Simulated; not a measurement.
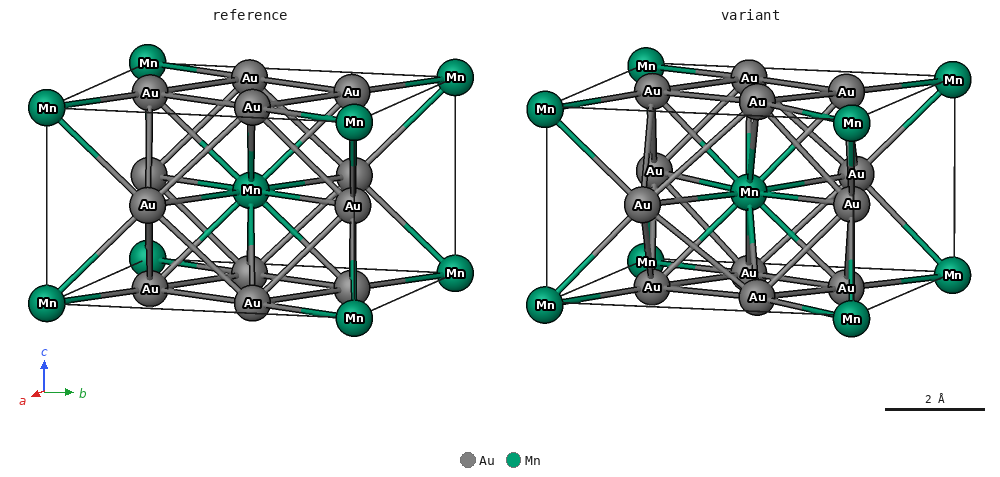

Left: solid MnAu$_{4}$ (built on the MnAu4-type type). Right: the same structure after one change, at the same scale. Style: ball-and-stick. Shown: the conventional cell (2 times the calculation's cell), slightly off an axis. Lengths and directions refer to the drawn axes.

These are results of DFT PBE, scalar-relativistic, plane waves, PAW, not measurements. Set-up: plane-wave cutoff 420 eV; k-point mesh 8 × 8 × 8; occupations gaussian; smearing width 0.05 eV; collinear spin.

> Which change leads from the left to the right?

The cell is strained by +0.4 % roughly along [2 1 3], −0.2 % along [2 −3 −1], −0.7 % along [1 1 −2] (volume −0.4 %) and atoms are displaced by up to 0.13 Å (root mean square over those that move 0.10 Å) relative to the cell: Mn 0.07 Å roughly along [0 −1 −3]. No relaxation follows.

> How do the computed properties respond?

The energy rises by 41.9 meV per atom. Pressure: 0.0 GPa before, 2.5 GPa after. The principal stresses (compression positive) are 4.3 GPa along [2 −1 −1], 2.2 GPa roughly along [1 0 3], 1.1 GPa along [1 2 −1]. The largest force is 1.6 eV/Å, on an Au atom. The forces mostly point back along the displacements (cosine −0.88). The absolute magnetisation per cell goes from 4.55 to 4.54 μB (net moment 4.20 and 4.19 μB). Both are metals. Near-neighbour distances before and after: Au–Au 2.925 → 2.826 to 3.140 Å, Au–Au 2.895 → 2.692 to 2.948 Å, Au–Au 2.861 → 2.709 to 2.944 Å, Au–Mn 2.868 → 2.756 to 2.987 Å. The space group (tolerance 0.01 Å) goes from I4/m (No. 87) to P1 (No. 1).

Wall times with 5 atoms in the input: PBE cell relaxation, 84 s; PBE single point, 2.1 min. They ran on 4 threads of Arm Neoverse V1. Launch command: `dft run input.yaml --threads 4 --pin off --max-ram 7168MiB --backend cpu --events-out ev --progress --plain --runs-dir out`. Each time covers all that its run computed. The hosts were shared, and the program was a development build.
